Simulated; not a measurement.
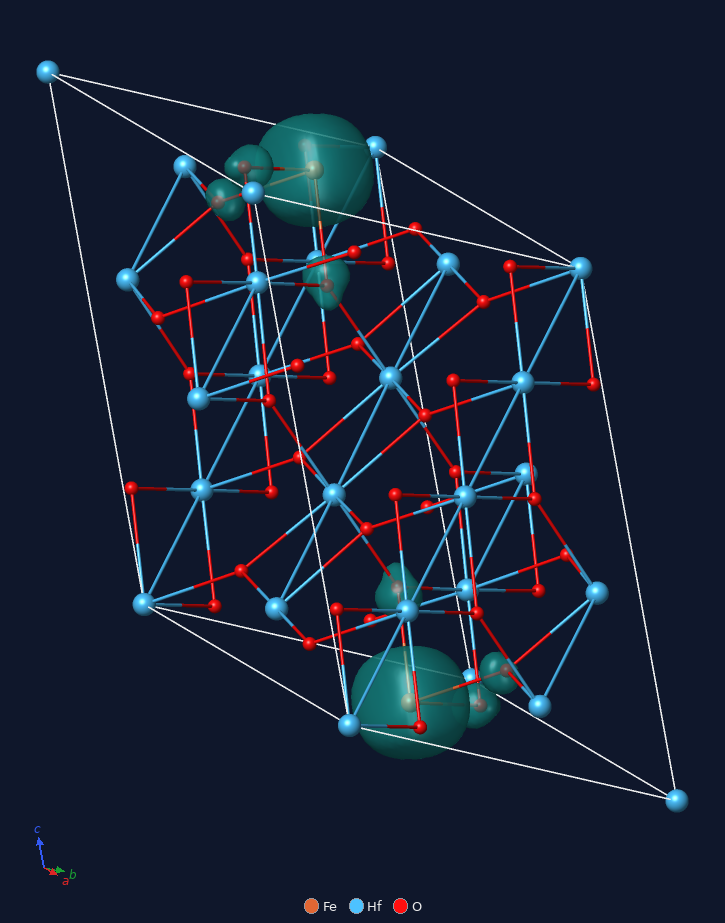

The picture shows: Hf₁₅FeO₃₂ (cell charge −1, with a compensating background) (cell with a defect). Isosurface of the magnetisation density (up minus down) at +0.1 e/Å³ (teal), seen slightly off an axis. Sticks mark near contacts.

Spin-polarised.

These are results of DFT PBEsol, scalar-relativistic, plane waves, PAW, not measurements.

```yaml
crystal:
  lattice:
    - [4.83012, 4.83012, -6.41943]
    - [-4.83012, 4.83012, 6.41943]
    - [4.83012, -4.83012, 6.41943]
  atoms:
    - { symbol: Fe, position: [0.50000, 0.50000, 0.00000] }
    - { symbol: Hf, position: [0.50000, 0.74626, 0.24626] }
    - { symbol: Hf, position: [0.50000, 0.00000, 0.50000] }
    - { symbol: Hf, position: [0.50000, 0.25374, 0.75374] }
    - { symbol: Hf, position: [0.00000, 0.00000, 0.00000] }
    - { symbol: Hf, position: [0.00000, 0.25000, 0.25000] }
    - { symbol: Hf, position: [0.00000, 0.50000, 0.50000] }
    - { symbol: Hf, position: [0.00000, 0.75000, 0.75000] }
    - { symbol: Hf, position: [0.50000, 0.37642, 0.37277] }
    - { symbol: Hf, position: [0.50000, 0.62358, 0.62723] }
    - { symbol: Hf, position: [0.50000, 0.87277, 0.87642] }
    - { symbol: Hf, position: [0.50000, 0.12723, 0.12358] }
    - { symbol: Hf, position: [0.99232, 0.87009, 0.37009] }
    - { symbol: Hf, position: [0.00768, 0.12991, 0.62991] }
    - { symbol: Hf, position: [0.00768, 0.37777, 0.87777] }
    - { symbol: Hf, position: [0.99232, 0.62223, 0.12223] }
    - { symbol: O, position: [0.50000, 0.52570, 0.22067] }
    - { symbol: O, position: [0.50000, 0.77684, 0.47226] }
    - { symbol: O, position: [0.50000, 0.02774, 0.72316] }
    - { symbol: O, position: [0.50000, 0.27933, 0.97430] }
    - { symbol: O, position: [0.99854, 0.02712, 0.22156] }
    - { symbol: O, position: [0.00146, 0.27844, 0.47288] }
    - { symbol: O, position: [0.00146, 0.52859, 0.72303] }
    - { symbol: O, position: [0.99854, 0.77697, 0.97141] }
    - { symbol: O, position: [0.30423, 0.15087, 0.15336] }
    - { symbol: O, position: [0.30455, 0.40228, 0.40228] }
    - { symbol: O, position: [0.30423, 0.65336, 0.65087] }
    - { symbol: O, position: [0.30455, 0.90228, 0.90228] }
    - { symbol: O, position: [0.79995, 0.64998, 0.14998] }
    - { symbol: O, position: [0.80569, 0.90420, 0.40420] }
    - { symbol: O, position: [0.80777, 0.15389, 0.65389] }
    - { symbol: O, position: [0.80569, 0.40149, 0.90149] }
    - { symbol: O, position: [0.69577, 0.34664, 0.34913] }
    - { symbol: O, position: [0.69545, 0.59772, 0.59772] }
    - { symbol: O, position: [0.69577, 0.84913, 0.84664] }
    - { symbol: O, position: [0.69545, 0.09772, 0.09772] }
    - { symbol: O, position: [0.19223, 0.84611, 0.34611] }
    - { symbol: O, position: [0.19431, 0.09580, 0.59580] }
    - { symbol: O, position: [0.20005, 0.35002, 0.85002] }
    - { symbol: O, position: [0.19431, 0.59851, 0.09851] }
    - { symbol: O, position: [0.50000, 0.22316, 0.52774] }
    - { symbol: O, position: [0.50000, 0.47430, 0.77933] }
    - { symbol: O, position: [0.50000, 0.72067, 0.02570] }
    - { symbol: O, position: [0.50000, 0.97226, 0.27684] }
    - { symbol: O, position: [0.99854, 0.72156, 0.52712] }
    - { symbol: O, position: [0.00146, 0.97288, 0.77844] }
    - { symbol: O, position: [0.00146, 0.22303, 0.02859] }
    - { symbol: O, position: [0.99854, 0.47141, 0.27697] }
```

> Describe the spin distribution.

The spin density sits on Fe: +3.8 μB in one cell of 48 atoms, with smaller moments on other sites: O (up to +0.11 μB): a single local moment. The cell of the calculation (48 atoms) carries 5.0 μB of net spin moment.

Cost: the PBEsol relaxation behind this (48 atoms in its input) took 5.6 min of wall time on 4 threads of AMD EPYC (Zen 3), with a peak memory of 3.8 GiB. Launch command: `dft run input.yaml --threads 4 --pin off --max-ram 10240MiB --backend cpu --events-out ev --progress --plain --runs-dir out`. The host was shared with other jobs. The program was a development build.
